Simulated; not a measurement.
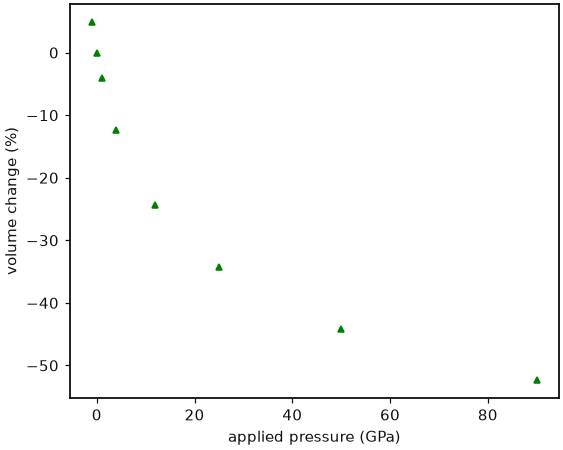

The figure shows the volume change against applied pressure for CsCaBr₃, space group Pm-3m (No. 221).

Structure:
```xyz
5
Lattice="5.7087 0.0000 0.0000 0.0000 5.7087 0.0000 0.0000 0.0000 5.7087" Properties=species:S:1:pos:R:3 pbc="T T T"
Cs    0.0000    0.0000    0.0000
Ca    2.8543    2.8543    2.8543
Br    2.8543    0.0000    2.8543
Br    0.0000    2.8543    2.8543
Br    2.8543    2.8543    0.0000
```

Calculation: volume, enthalpy and cell of a crystal along a series of hydrostatic pressures at zero temperature, keeping its symmetry; changes are against the given cell; the k mesh follows the cell and the gap; plane waves with PAW datasets, Γ-centred k mesh; energies extrapolated to zero smearing. Level: r2SCAN, no spin polarisation.

wave cutoff 500 eV; occupations Gaussian; k mesh at zero pressure 4×4×4; smearing width at zero pressure 0.02 eV.

From this curve and the settings, what does the calculation give for the band gap, change of a and enthalpy change at the same points?

The band gap stays open and runs from 5.054 eV at applied pressure −1 GPa to 2.423 eV at 90 GPa, with its largest value, 5.287 eV, at 1 GPa. The change of a falls from 1.62 % at applied pressure −1 GPa to −21.89 % at 90 GPa. The enthalpy change rises from −0.2 eV/atom at applied pressure −1 GPa to 12.7 eV/atom at 90 GPa.

| applied pressure (GPa) | band gap (eV) | change of a (%) | enthalpy change (eV/atom) |
| --- | --- | --- | --- |
| −1 | 5.054 | 1.62 | −0.2 |
| 0 | 5.201 | 0.00 | 0.0 |
| 1 | 5.287 | −1.37 | 0.2 |
| 4 | 5.219 | −4.28 | 0.9 |
| 12 | 4.988 | −8.89 | 2.4 |
| 25 | 4.614 | −13.08 | 4.5 |
| 50 | 3.703 | −17.66 | 8.0 |
| 90 | 2.423 | −21.89 | 12.7 |

Caveats: far from the equilibrium volume.

Cost: 8 timed runs behind this (inputs of 5 atoms) took 18 to 48 s of wall time each (median 31 s), on one thread of Arm Neoverse V2. For example: r2SCAN cell relaxation, 18 s. Launch command: `dft run input.yaml --threads 1 --pin off --max-ram 2560MiB --backend cpu --events-out ev --progress --plain --runs-dir out`. The hosts were shared with other jobs. The program was a development build.
